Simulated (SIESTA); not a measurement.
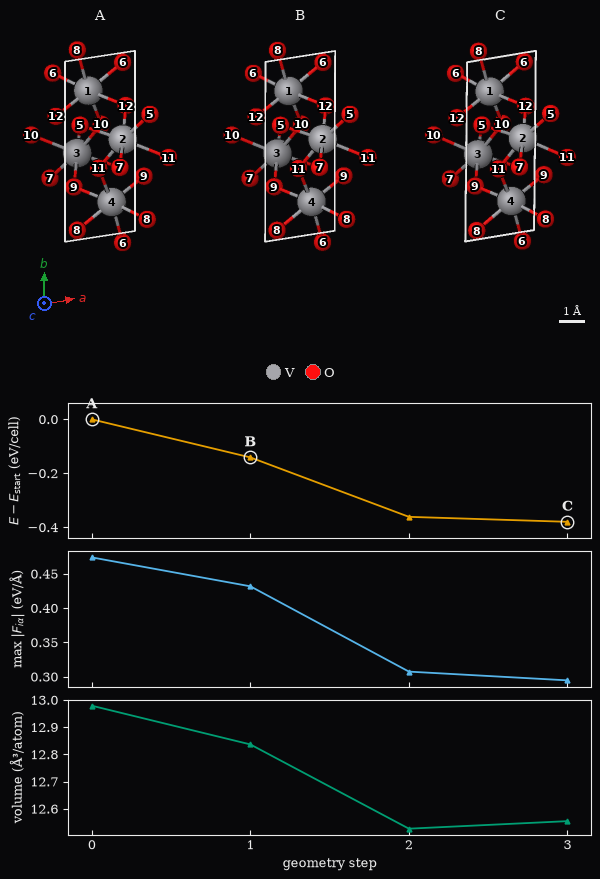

Frames of a relaxation of solid VO₂ (set up in P-1), marked on the history of the run. The picture is a ball-and-stick view of the cell of the calculation, seen along the c axis.

The run lets cell and atoms move.

Theory: Kohn-Sham DFT of a periodic cell, PBE, PseudoDojo 0.4 standard, converted to PSML (SIESTA).

Input file:
```
SystemName                      VO2
SystemLabel                     VO2
NumberOfSpecies                 2
NumberOfAtoms                   12
%block ChemicalSpeciesLabel
  1  23 V
  2   8 O
%endblock ChemicalSpeciesLabel

LatticeConstant                 1.0 Ang
%block LatticeVectors
     2.9329758316     0.0000000000     0.0000000000
     1.1360450753     7.2714389683     0.0000000000
     1.2852847773    -0.0014234636     7.3028941829
%endblock LatticeVectors
AtomicCoordinatesFormat         Fractional
%block AtomicCoordinatesAndAtomicSpecies
     0.3329010000     0.8188680000     0.4814250000  1  V
     0.8263880000     0.5185210000     0.8194710000  1  V
     0.1736120000     0.4814790000     0.1805290000  1  V
     0.6670990000     0.1811320000     0.5185750000  1  V
     0.2148120000     0.6341700000     0.9461700000  2  O
     0.8240000000     0.9461110000     0.3663330000  2  O
     0.7851880000     0.3658300000     0.0538300000  2  O
     0.1760000000     0.0538890000     0.6336670000  2  O
     0.1300160000     0.2962240000     0.3805010000  2  O
     0.5186040000     0.6210170000     0.2937060000  2  O
     0.4813960000     0.3789830000     0.7062940000  2  O
     0.8699840000     0.7037760000     0.6194990000  2  O
%endblock AtomicCoordinatesAndAtomicSpecies

%block kgrid.MonkhorstPack
    6   0   0  0.0
    0   3   0  0.0
    0   0   3  0.0
%endblock kgrid.MonkhorstPack
XC.Functional                   GGA
XC.Authors                      PBE
PAO.BasisSize                   DZDP
PAO.EnergyShift                 0.002 Ry
Mesh.Cutoff                     800 Ry
Spin                            polarized
%block DM.InitSpin
    1   2.000
    2   2.000
    3   2.000
    4   2.000
    5   0.000
    6   0.000
    7   0.000
    8   0.000
    9   0.000
   10   0.000
   11   0.000
   12   0.000
%endblock DM.InitSpin
OccupationFunction              FD
ElectronicTemperature           0.05 eV
MaxSCFIterations                200
SCF.MustConverge                false
SCF.Mixer.Method                Pulay
SCF.Mixer.Weight                0.1
SCF.Mixer.History               10
SCF.DM.Tolerance                5.0e-05
SCF.H.Tolerance                 1.0e-03 eV
WriteForces                     true
Charge.Mulliken                 end
MD.TypeOfRun                    Broyden
MD.Steps                        40
MD.MaxForceTol                  0.02 eV/Ang
MD.MaxDispl                     0.1 Ang
WriteCoorStep                   true
AtomCoorFormatOut               Fractional
MD.VariableCell                 true
MD.MaxStressTol                 0.1 GPa
%block PAO.PolarizationScheme
  V non-perturbative
  O non-perturbative
%endblock PAO.PolarizationScheme
```

Command:
```bash
siesta VO2.fdf > VO2.out 2>&1
```

Q: What happens along the run?

A: The run was cut off at its time limit before it had confirmed the relaxation, so the last structure need not be the relaxed one. The largest moves relative to the cell, 0.054 Å, are those of O10 and O11. O10 goes along [2 1 1]. Largest moves by element: O 0.054 Å, V 0.044 Å. Cell: a 2.933 → 2.891 Å (−1.4 %), b 7.360 → 7.320 Å (−0.5 %), c 7.415 → 7.353 Å (−0.8 %), α 88.5° → 88.2°, β 80.0° → 79.6°, γ 81.1° → 79.8°. Volume −3.3 %. Near-neighbour distances that change, for instance: V1–O10 1.989 → 1.886 Å, V1–O6 1.950 → 1.888 Å, V2–O11 1.856 → 1.916 Å, V1–V4 3.014 → 3.063 Å. Bond angles that change, for instance: O5–V2–O11 173.1° → 170.1°, O5–V2–O11 174.5° → 171.7°, O8–V4–O9 174.8° → 172.1°. The space group stays P-1 (No. 2). Over 3 geometry steps the energy falls by 0.379 eV per cell of the calculation. Largest force component: 0.47 eV/Å at the start, 0.29 eV/Å at the end. The pressure goes from −4.58 to −0.95 GPa. Cost: 42 min on 1 thread of Intel(R) Xeon(R) Platinum 8375C CPU @ 2.90GHz (Ice Lake) (shared host), peak memory 1 GiB. From step 0 to 1: volume −1.1 %, energy −0.141 eV per cell of the calculation. From step 1 to 3: O atoms move most (0.04 Å), volume −2.2 %, energy −0.238 eV per cell of the calculation.
